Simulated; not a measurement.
**Nudged elastic band of Pd₂₇H (part 1 of 3)**

- system: Pd₂₇H (defect cell, 28 atoms in the cell)
- method: DFT PBEsol, scalar-relativistic, plane waves, PAW, no spin polarisation

The structure derives from a Materials Project entry. It belongs to a series of runs on one base structure; here: climbing-image band for the jump of H by 2.73 A.

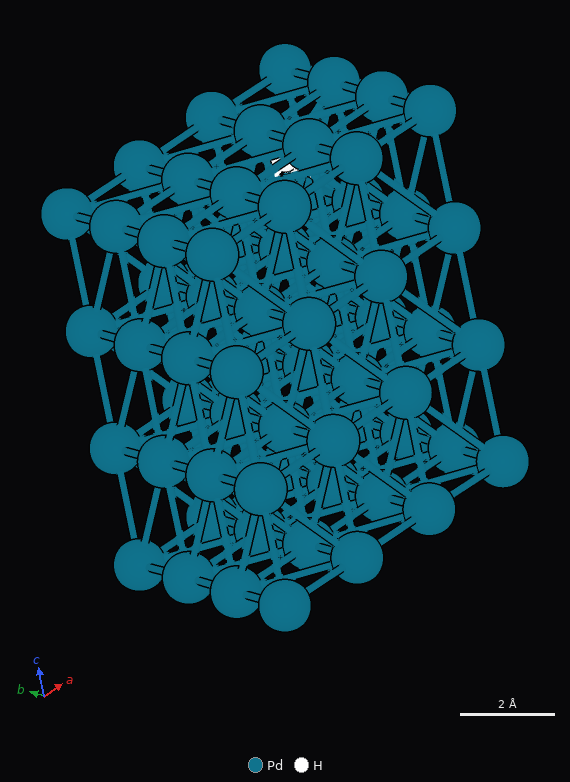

Fig. 1: The input geometry (ball-and-stick view of the cell of the calculation, seen slightly off an axis). Near neighbours in the crystal (not all of them lie inside the picture): Pd has 12 Pd at 2.72 to 2.75 Å; Pd has 1 H at 1.95 to 1.97 Å and 12 Pd at 2.72 to 2.77 Å; H has 6 Pd at 1.95 to 1.97 Å.

### Summary

| quantity | value |
| --- | --- |
| outcome | converged |
| highest image above the start | 0.660 eV |
| highest image above the end | 0.660 eV |
| electrons treated | 487 |
| hardware | 8 threads of Intel Xeon @ 2.70GHz, 189 GiB of memory available, shared host |
| wall time | 22 min (CPU time 2.6 h) |
| peak memory | 15 GiB |

### Remarks

Whether the highest image is a saddle point, and of what order, was not checked.

### The input
```yaml
crystal:
  lattice:
    - [-5.8125692773, -5.8125692773, 0.0]
    - [-5.8125692773, 0.0, -5.8125692773]
    - [0.0, -5.8125692773, -5.8125692773]
  atoms:
    - { symbol: Pd, position: [0.6663570302, 0.6663600803, 0.6663170472] }
    - { symbol: Pd, position: [0.3343073838, 0.6663622809, 0.6663281314] }
    - { symbol: Pd, position: [0.0019965931, 0.6647238094, 0.6646580778] }
    - { symbol: Pd, position: [0.6663617838, 0.3343018307, 0.666331372] }
    - { symbol: Pd, position: [0.3333494808, 0.3333460655, 0.6666895785] }
    - { symbol: Pd, position: [-2.8978e-05, 0.3333230102, 0.6666918623] }
    - { symbol: Pd, position: [0.6647301023, 0.0019835646, 0.6646844945] }
    - { symbol: Pd, position: [0.3333243516, -2.15255e-05, 0.6666890994] }
    - { symbol: Pd, position: [0.0019084833, 0.0019073157, 0.6647599285] }
    - { symbol: Pd, position: [0.6663553927, 0.6663589405, 0.334296545] }
    - { symbol: Pd, position: [0.3333265996, 0.6667385604, 0.3333333333] }
    - { symbol: Pd, position: [-2.84272e-05, 0.6667271874, 0.333319262] }
    - { symbol: Pd, position: [0.6667285112, 0.3333249441, 0.333342855] }
    - { symbol: Pd, position: [0.3333525336, 0.333366172, 0.3333020403] }
    - { symbol: Pd, position: [-3.1261e-05, 0.3333164795, 0.333351179] }
    - { symbol: Pd, position: [0.6667171912, -2.18838e-05, 0.3333211347] }
    - { symbol: Pd, position: [0.3333191873, -2.39419e-05, 0.333343781] }
    - { symbol: Pd, position: [0.0003273212, 0.0003368768, 0.3323649881] }
    - { symbol: Pd, position: [0.6646426331, 0.664645162, 0.0020223458] }
    - { symbol: Pd, position: [0.3333333333, 0.6667422631, -7.44057e-05] }
    - { symbol: Pd, position: [0.0020176298, 0.6647025626, 0.0019656855] }
    - { symbol: Pd, position: [0.6667302837, 0.3333333333, -7.02923e-05] }
    - { symbol: Pd, position: [0.3333508312, 0.3333477077, -5.91595e-05] }
    - { symbol: Pd, position: [0.0003430863, 0.3323712841, 0.0003085597] }
    - { symbol: Pd, position: [0.664713255, 0.0020066546, 0.0019416079] }
    - { symbol: Pd, position: [0.332366733, 0.0003508139, 0.0003072206] }
    - { symbol: Pd, position: [0.0003297259, 0.0003397121, 0.0003049826] }
    - { symbol: H, position: [0.8324570749, 0.8318800166, 0.8347491038] }
basis:
  ecutwfc: 420
  xc_grid: 2
kpoints:
  mp_grid: { grid: [4, 4, 4], shift: [0.0, 0.0, 0.0] }
hamiltonian:
  xc: pbesol
scf:
  occupations: { method: gaussian, width: 0.1 }
output:
  forces: true
neb:
  images: 5
  f_tol: 0.05
  max_iterations: 70
  order_check: false
  final_atoms:
    - { symbol: Pd, position: [0.6646844945, 0.6647301023, 0.6686018386] }
    - { symbol: Pd, position: [0.333342855, 0.6667285112, 0.6666036897] }
    - { symbol: Pd, position: [0.0020223458, 0.6646426331, 0.6686898591] }
    - { symbol: Pd, position: [0.6666895785, 0.3333494808, 0.6666148751] }
    - { symbol: Pd, position: [0.3333333333, 0.3333265996, 0.6666015067] }
    - { symbol: Pd, position: [0.0003072206, 0.332366733, 0.6669752325] }
    - { symbol: Pd, position: [0.6646580778, 0.0019965931, 0.6686215197] }
    - { symbol: Pd, position: [0.3323649881, 0.0003273212, 0.6669708139] }
    - { symbol: Pd, position: [0.0003085597, 0.0003430863, 0.6669770699] }
    - { symbol: Pd, position: [0.666331372, 0.6663617838, 0.3330050135] }
    - { symbol: Pd, position: [0.334296545, 0.6663553927, 0.3329891218] }
    - { symbol: Pd, position: [0.0019416079, 0.664713255, 0.3313384825] }
    - { symbol: Pd, position: [0.6663281314, 0.3343073838, 0.3330022039] }
    - { symbol: Pd, position: [0.333343781, 0.3333191873, 0.3333609736] }
    - { symbol: Pd, position: [-5.91595e-05, 0.3333508312, 0.3333606206] }
    - { symbol: Pd, position: [0.6647599285, 0.0019084833, 0.3314242726] }
    - { symbol: Pd, position: [0.333351179, -3.1261e-05, 0.3333636025] }
    - { symbol: Pd, position: [0.0019656855, 0.0020176298, 0.3313141221] }
    - { symbol: Pd, position: [0.6663170472, 0.6663570302, 0.0009658423] }
    - { symbol: Pd, position: [0.3333211347, 0.6667171912, -1.64421e-05] }
    - { symbol: Pd, position: [-7.02923e-05, 0.6667302837, 6.6753e-06] }
    - { symbol: Pd, position: [0.6666890994, 0.3333243516, 8.0744e-06] }
    - { symbol: Pd, position: [0.3333020403, 0.3333525336, -2.07459e-05] }
    - { symbol: Pd, position: [-7.44057e-05, 0.3333333333, -1.1907e-06] }
    - { symbol: Pd, position: [0.6666918623, -2.8978e-05, 1.41055e-05] }
    - { symbol: Pd, position: [0.333319262, -2.84272e-05, -1.80223e-05] }
    - { symbol: Pd, position: [0.0003049826, 0.0003297259, -0.0009744207] }
    - { symbol: H, position: [0.8347491038, 0.8324570749, 0.5009138047] }
```

Command:
```bash
dft run input.yaml --threads 8 --pin off --max-ram 20480MiB --backend cpu --events-out ev --progress --plain --runs-dir out
```

### What the program printed
```
Warning: neb: disabling space-group detection — the band's intermediate images generally break the endpoint symmetry, so no spatial operation reduces the k-mesh or symmetrises the density, except that a semilocal band can use its path's symmetry ahead of convergence; time reversal is kept, so that k and −k are solved as one point where they differ and the mesh holds both, and exact exchange and, on two spinor components, a DFT+U term hold to it where the run has them: on two components no moment then forms, and a state that bears one, which a typed moment (crystal.atoms[].spin; refused beside efield: under a hybrid functional) reaches, can lie lower, under hf by electronvolts; crystal.symmetry.detect: false (a key that needs symmetry detection or time reversal refuses this as the deck is read) with time_reversal: false beside it drops time reversal too
Engine: dft, x86_64-unknown-linux-gnu
Pseudopotentials: kind: paw
Pseudopotential: Pd, paw, valence charge 18, recommended cutoff 420 eV (normal), Pd.paw
Pseudopotential: H, paw, valence charge 1, recommended cutoff 420 eV (normal), H.paw
Functional definition: PBEsol
  exchange = pbesol_x
  correlation = pbesol_c
parallel-image band execution: 3 concurrent image workers
NEB image 0
Crystal: 28 atoms, lattice volume = 392.766 Å³
Basis set: ecut = 420 eV, 7727 PW (Γ), exchange–correlation on 120×120×120 points (8 copies of the dense FFT grid, shifted against one another)
Bands: 293, of which v1, the nominal top of the filled ones, is band 244 counted from 1 (243 counted from 0)
Symmetry: 1 space group operations
k-points: 36 of 64 (time reversal used)
Non-local potential: Pd, projectors of the file, l = 0: 2, l = 1: 2, l = 2: 2, l = 3: 1
Non-local potential: H, projectors of the file, l = 0: 2, l = 1: 1
PAW form: soft (Blöchl's): semilocal exchange-correlation on the pseudo side does not see the compensation charge
PAW frozen core: Pd, regenerated for the run's functional, and the local potential with it (the file was generated under x = pbe(κ = 0.804, μ = 0.2195149727645171), c = pbe(β = 0.06672455060314922))
PAW one-centre angular grid: Pd, 590 points (default); XC on 64 Gauss nodes
PAW one-centre angular grid: H, 110 points (default); XC on 64 Gauss nodes
Initial density: superposition of atomic densities (neutral atoms: chi_scale 0, normalization atom), corrected by the library's trained network
Initial wavefunctions: pseudopotential atomic-orbital guess
Functional: x = pbesol(κ = 0.804, μ = 0.12345679012345678), c = pbesol(β = 0.046)
SCF iter   1: F=—  HF=-186495.788129 eV  |F-HF|=—  |Δ(HF+E_count)|=         —  Δρ=1.12e-2  dr2=3.90e-1  ethr=1.77e-3  ⟨swp⟩=5.0  Hψ=36669  notcnv=0  defer=589
preconditioner: auto → Kerker (q_TF=auto, 2.828 Å⁻¹)  [metal: Δε(μ)=0.003 eV  Ē_g=8.848 eV  σ=0.100 eV  W_gap=0.01  n_scr=168 (ndim 8)  ℏωp=30.8 eV  f_vac=0.000  D(μ)=62.88/eV (n_scr^D=1036)]
SCF iter   2: F=—  HF=-186495.697957 eV  |F-HF|=—  |Δ(HF+E_count)|=   9.02e-2  Δρ=4.53e-3  dr2=6.27e-2  ethr=8.01e-5  ⟨swp⟩=2.2  Hψ=17671  notcnv=0  defer=651
SCF iter   3: F=—  HF=-186495.681148 eV  |F-HF|=—  |Δ(HF+E_count)|=   1.68e-2  Δρ=7.89e-4  dr2=1.59e-3  ethr=1.29e-5  ⟨swp⟩=2.0  Hψ=13708  notcnv=0  defer=651
SCF iter   4: F=—  HF=-186495.680882 eV  |F-HF|=—  |Δ(HF+E_count)|=   2.66e-4  Δρ=1.40e-4  dr2=8.60e-5  ethr=3.26e-7  ⟨swp⟩=2.0  Hψ=13346  notcnv=0  defer=651
SCF iter   5: F=—  HF=-186495.680605 eV  |F-HF|=—  |Δ(HF+E_count)|=   2.76e-4  Δρ=2.57e-5  dr2=3.71e-6  ethr=1.77e-8  ⟨swp⟩=2.0  Hψ=13527  notcnv=0  defer=651
SCF iter   6: F=—  HF=-186495.680605 eV  |F-HF|=—  |Δ(HF+E_count)|=   4.31e-7  Δρ=7.32e-6  dr2=6.45e-7  ethr=7.62e-10  ⟨swp⟩=2.1  Hψ=13800  notcnv=0  defer=651
SCF iter   7: F=-186495.680605 eV  HF=-186495.680605 eV  |F-HF|=1.16e-8  |Δ(HF+E_count)|=   4.31e-8  Δρ=2.69e-6  dr2=1.74e-8  ethr=2.05e-11  ⟨swp⟩=2.0  Hψ=28897  notcnv=0
SCF 1 converged in 7 iterations: F = -186495.680605 eV  dr2 = 1.74e-8
  greatest PAW one-centre occupation: 0.999 electrons in one spin orbital (limit 2), on the Pd atom at site 18 (counted from 0), in its partial waves of l = 0
NSCF: frozen V_eff on 36 k-points
NEB image 6
SCF iter   1: F=—  HF=-186495.788128 eV  |F-HF|=—  |Δ(HF+E_count)|=         —  Δρ=1.12e-2  dr2=3.90e-1  ethr=1.77e-3  ⟨swp⟩=5.0  Hψ=36670  notcnv=0  defer=590
SCF iter   2: F=—  HF=-186495.697965 eV  |F-HF|=—  |Δ(HF+E_count)|=   9.02e-2  Δρ=4.53e-3  dr2=6.27e-2  ethr=8.01e-5  ⟨swp⟩=2.2  Hψ=17670  notcnv=0  defer=651
SCF iter   3: F=—  HF=-186495.681149 eV  |F-HF|=—  |Δ(HF+E_count)|=   1.68e-2  Δρ=7.89e-4  dr2=1.59e-3  ethr=1.29e-5  ⟨swp⟩=2.0  Hψ=13708  notcnv=0  defer=651
SCF iter   4: F=—  HF=-186495.680877 eV  |F-HF|=—  |Δ(HF+E_count)|=   2.72e-4  Δρ=1.40e-4  dr2=8.61e-5  ethr=3.26e-7  ⟨swp⟩=2.0  Hψ=13346  notcnv=0  defer=651
SCF iter   5: F=—  HF=-186495.680605 eV  |F-HF|=—  |Δ(HF+E_count)|=   2.72e-4  Δρ=2.57e-5  dr2=3.70e-6  ethr=1.77e-8  ⟨swp⟩=2.0  Hψ=13527  notcnv=0  defer=651
SCF iter   6: F=—  HF=-186495.680605 eV  |F-HF|=—  |Δ(HF+E_count)|=   4.31e-7  Δρ=7.36e-6  dr2=6.52e-7  ethr=7.60e-10  ⟨swp⟩=2.1  Hψ=13800  notcnv=0  defer=651
SCF iter   7: F=-186495.680605 eV  HF=-186495.680605 eV  |F-HF|=1.14e-8  |Δ(HF+E_count)|=   4.32e-8  Δρ=2.70e-6  dr2=1.75e-8  ethr=2.05e-11  ⟨swp⟩=2.0  Hψ=28806  notcnv=0
SCF 2 converged in 7 iterations: F = -186495.680605 eV  dr2 = 1.75e-8
[... from here on the iterations of each SCF are left out, up to the last one ...]
NSCF: frozen V_eff on 36 k-points
NEB end point (image 0): max|allowed force component| = 9.325e-3 eV/Å (the criterion of neb.relax_end_points is 1.000e-2)
NEB end point (image 6): max|allowed force component| = 9.325e-3 eV/Å (the criterion of neb.relax_end_points is 1.000e-2)
NEB image 1
preconditioner: auto → Kerker (q_TF=auto, 2.828 Å⁻¹)  [metal: Δε(μ)=0.001 eV  Ē_g=8.858 eV  σ=0.100 eV  W_gap=0.00  n_scr=168 (ndim 8)  ℏωp=30.8 eV  f_vac=0.000  D(μ)=62.61/eV (n_scr^D=964)]
SCF 3 converged in 7 iterations: F = -186495.541573 eV  dr2 = 5.27e-8
NEB image 2
preconditioner: auto → Kerker (q_TF=auto, 2.828 Å⁻¹)  [metal: Δε(μ)=0.000 eV  Ē_g=8.824 eV  σ=0.100 eV  W_gap=0.00  n_scr=168 (ndim 8)  ℏωp=30.8 eV  f_vac=0.000  D(μ)=61.84/eV (n_scr^D=964)]
SCF 4 converged in 8 iterations: F = -186494.820725 eV  dr2 = 4.15e-9
NEB image 3
preconditioner: auto → Kerker (q_TF=auto, 2.828 Å⁻¹)  [metal: Δε(μ)=0.002 eV  Ē_g=8.842 eV  σ=0.100 eV  W_gap=0.01  n_scr=168 (ndim 8)  ℏωp=30.8 eV  f_vac=0.000  D(μ)=61.50/eV (n_scr^D=964)]
SCF 5 converged in 7 iterations: F = -186494.181182 eV  dr2 = 7.24e-8
NEB image 4
preconditioner: auto → Kerker (q_TF=auto, 2.828 Å⁻¹)  [metal: Δε(μ)=0.000 eV  Ē_g=8.824 eV  σ=0.100 eV  W_gap=0.00  n_scr=168 (ndim 8)  ℏωp=30.8 eV  f_vac=0.000  D(μ)=61.82/eV (n_scr^D=964)]
SCF 6 converged in 8 iterations: F = -186494.796791 eV  dr2 = 4.14e-9
NEB image 5
preconditioner: auto → Kerker (q_TF=auto, 2.828 Å⁻¹)  [metal: Δε(μ)=0.001 eV  Ē_g=8.859 eV  σ=0.100 eV  W_gap=0.00  n_scr=168 (ndim 8)  ℏωp=30.8 eV  f_vac=0.000  D(μ)=62.59/eV (n_scr^D=964)]
SCF 7 converged in 7 iterations: F = -186495.532163 eV  dr2 = 5.31e-8
NEB iter   1: max|band force component| = 3.954e0 eV/Å  barrier→ = 1.4994 eV  barrier← = 1.4994 eV  Δτ_max = 0.1195 Å  (51 SCF iters)
NEB image 1
Initial density: handed on by an earlier stage of this run
Initial wavefunctions: those handed on with the density
preconditioner: auto → Kerker (q_TF=auto, 2.828 Å⁻¹)  [metal: Δε(μ)=0.000 eV  Ē_g=8.892 eV  σ=0.100 eV  W_gap=0.00  n_scr=168 (ndim 8)  ℏωp=30.8 eV  f_vac=0.000  D(μ)=63.51/eV (n_scr^D=1066)]
SCF 8 converged in 7 iterations: F = -186495.583299 eV  dr2 = 2.31e-8
NEB image 2
preconditioner: auto → Kerker (q_TF=auto, 2.828 Å⁻¹)  [metal: Δε(μ)=0.001 eV  Ē_g=8.875 eV  σ=0.100 eV  W_gap=0.00  n_scr=168 (ndim 8)  ℏωp=30.8 eV  f_vac=0.000  D(μ)=63.40/eV (n_scr^D=1036)]
SCF 9 converged in 8 iterations: F = -186495.218581 eV  dr2 = 1.67e-8
NEB image 3
preconditioner: auto → Kerker (q_TF=auto, 2.828 Å⁻¹)  [metal: Δε(μ)=0.001 eV  Ē_g=8.876 eV  σ=0.100 eV  W_gap=0.01  n_scr=168 (ndim 8)  ℏωp=30.8 eV  f_vac=0.000  D(μ)=63.27/eV (n_scr^D=1036)]
SCF 10 converged in 8 iterations: F = -186494.942048 eV  dr2 = 2.21e-8
NEB image 4
preconditioner: auto → Kerker (q_TF=auto, 2.828 Å⁻¹)  [metal: Δε(μ)=0.001 eV  Ē_g=8.876 eV  σ=0.100 eV  W_gap=0.00  n_scr=168 (ndim 8)  ℏωp=30.8 eV  f_vac=0.000  D(μ)=63.39/eV (n_scr^D=1036)]
SCF 11 converged in 8 iterations: F = -186495.207260 eV  dr2 = 1.68e-8
NEB image 5
SCF 12 converged in 7 iterations: F = -186495.577245 eV  dr2 = 2.63e-8
NEB iter   2: max|band force component| = 9.167e-1 eV/Å  barrier→ = 0.7386 eV  barrier← = 0.7386 eV  Δτ_max = 0.0397 Å  (38 SCF iters)
NEB image 1
preconditioner: auto → Kerker (q_TF=auto, 2.828 Å⁻¹)  [metal: Δε(μ)=0.002 eV  Ē_g=8.881 eV  σ=0.100 eV  W_gap=0.01  n_scr=168 (ndim 8)  ℏωp=30.8 eV  f_vac=0.000  D(μ)=63.45/eV (n_scr^D=1066)]
SCF 13 converged in 6 iterations: F = -186495.584769 eV  dr2 = 3.57e-8
NEB image 2
preconditioner: auto → Kerker (q_TF=auto, 2.828 Å⁻¹)  [metal: Δε(μ)=0.000 eV  Ē_g=8.871 eV  σ=0.100 eV  W_gap=0.00  n_scr=168 (ndim 8)  ℏωp=30.8 eV  f_vac=0.000  D(μ)=63.37/eV (n_scr^D=1036)]
SCF 14 converged in 7 iterations: F = -186495.255146 eV  dr2 = 2.66e-8
NEB image 3
preconditioner: auto → Kerker (q_TF=auto, 2.828 Å⁻¹)  [metal: Δε(μ)=0.002 eV  Ē_g=8.870 eV  σ=0.100 eV  W_gap=0.01  n_scr=168 (ndim 8)  ℏωp=30.8 eV  f_vac=0.000  D(μ)=63.33/eV (n_scr^D=1036)]
SCF 15 converged in 7 iterations: F = -186495.014199 eV  dr2 = 5.29e-8
NEB image 4
preconditioner: auto → Kerker (q_TF=auto, 2.828 Å⁻¹)  [metal: Δε(μ)=0.000 eV  Ē_g=8.864 eV  σ=0.100 eV  W_gap=0.00  n_scr=168 (ndim 8)  ℏωp=30.8 eV  f_vac=0.000  D(μ)=63.37/eV (n_scr^D=1036)]
SCF 16 converged in 7 iterations: F = -186495.245271 eV  dr2 = 2.81e-8
NEB image 5
preconditioner: auto → Kerker (q_TF=auto, 2.828 Å⁻¹)  [metal: Δε(μ)=0.001 eV  Ē_g=8.881 eV  σ=0.100 eV  W_gap=0.01  n_scr=168 (ndim 8)  ℏωp=30.8 eV  f_vac=0.000  D(μ)=63.45/eV (n_scr^D=1066)]
SCF 17 converged in 6 iterations: F = -186495.579097 eV  dr2 = 3.95e-8
NEB iter   3: max|band force component| = 2.541e-1 eV/Å  barrier→ = 0.6664 eV  barrier← = 0.6664 eV  CI = image 3  Δτ_max = 0.0149 Å  (33 SCF iters)
NEB image 1
SCF 18 converged in 6 iterations: F = -186495.582732 eV  dr2 = 1.78e-9
NEB image 2
SCF 19 converged in 6 iterations: F = -186495.254092 eV  dr2 = 2.04e-8
NEB image 3
preconditioner: auto → Kerker (q_TF=auto, 2.828 Å⁻¹)  [metal: Δε(μ)=0.001 eV  Ē_g=8.880 eV  σ=0.100 eV  W_gap=0.00  n_scr=168 (ndim 8)  ℏωp=30.8 eV  f_vac=0.000  D(μ)=63.40/eV (n_scr^D=1036)]
SCF 20 converged in 6 iterations: F = -186495.020598 eV  dr2 = 6.03e-8
NEB image 4
preconditioner: auto → Kerker (q_TF=auto, 2.828 Å⁻¹)  [metal: Δε(μ)=0.001 eV  Ē_g=8.876 eV  σ=0.100 eV  W_gap=0.00  n_scr=168 (ndim 8)  ℏωp=30.8 eV  f_vac=0.000  D(μ)=63.40/eV (n_scr^D=1036)]
SCF 21 converged in 6 iterations: F = -186495.250431 eV  dr2 = 3.15e-8
NEB image 5
iter 1 solved again at ethr=1.56e-7 eV; its pass at ethr=3.10e-3 eV (dr2=7.61e-4 eV) is discarded
SCF iter   1: F=—  HF=-186495.579499 eV  |F-HF|=—  |Δ(HF+E_count)|=         —  Δρ=5.81e-4  dr2=8.06e-4  ethr=1.56e-7  ⟨swp⟩=2.0  Hψ=35837  notcnv=0
preconditioner: auto → Kerker (q_TF=auto, 2.828 Å⁻¹)  [metal: Δε(μ)=0.001 eV  Ē_g=8.881 eV  σ=0.100 eV  W_gap=0.00  n_scr=168 (ndim 8)  ℏωp=30.8 eV  f_vac=0.000  D(μ)=63.45/eV (n_scr^D=1066)]
SCF iter   2: F=—  HF=-186495.579286 eV  |F-HF|=—  |Δ(HF+E_count)|=   2.13e-4  Δρ=3.38e-4  dr2=2.91e-4  ethr=1.56e-7  ⟨swp⟩=2.0  Hψ=10583  notcnv=0
SCF iter   3: F=—  HF=-186495.579168 eV  |F-HF|=—  |Δ(HF+E_count)|=   1.18e-4  Δρ=3.21e-5  dr2=2.14e-6  ethr=5.98e-8  ⟨swp⟩=2.0  Hψ=15488  notcnv=0
SCF iter   4: F=—  HF=-186495.578938 eV  |F-HF|=—  |Δ(HF+E_count)|=   2.30e-4  Δρ=7.53e-6  dr2=1.57e-7  ethr=4.39e-10  ⟨swp⟩=2.0  Hψ=18938  notcnv=0
iter 5 did not close the SCF: its close was put off for the readings that it lacked (scf_convergence_deferred on its scf_iter line)
SCF iter   5: F=-186495.578938 eV  HF=-186495.578938 eV  |F-HF|=1.04e-8  |Δ(HF+E_count)|=   1.03e-8  Δρ=2.61e-6  dr2=1.76e-8  ethr=3.23e-11  ⟨swp⟩=2.0  Hψ=18389  notcnv=0
SCF iter   6: F=-186495.578938 eV  HF=-186495.578938 eV  |F-HF|=1.28e-9  |Δ(HF+E_count)|=  9.31e-10  Δρ=5.89e-7  dr2=1.99e-9  ethr=3.61e-12  ⟨swp⟩=1.0  Hψ=21276  notcnv=0
SCF 22 converged in 6 iterations: F = -186495.578938 eV  dr2 = 1.99e-9
NEB image 1
NSCF: frozen V_eff on 36 k-points
NEB image 2
NSCF: frozen V_eff on 36 k-points
NEB image 4
NSCF: frozen V_eff on 36 k-points
NEB image 5
NSCF: frozen V_eff on 36 k-points
NEB image 3
NSCF: frozen V_eff on 36 k-points
the band table was solved once a step of the walk had ended and its energy, with any forces and stress, was formed, with the checks that follow a solve (29408 applications of the Hamiltonian). They found nothing against the state; the energy, forces and stress were not computed again (output.eigenvalues in the input reference)
NEB iter   4: max|band force component| = 4.080e-2 eV/Å  barrier→ = 0.6600 eV  barrier← = 0.6600 eV  CI = image 3  Δτ_max = 0.0000 Å  (30 SCF iters)
```
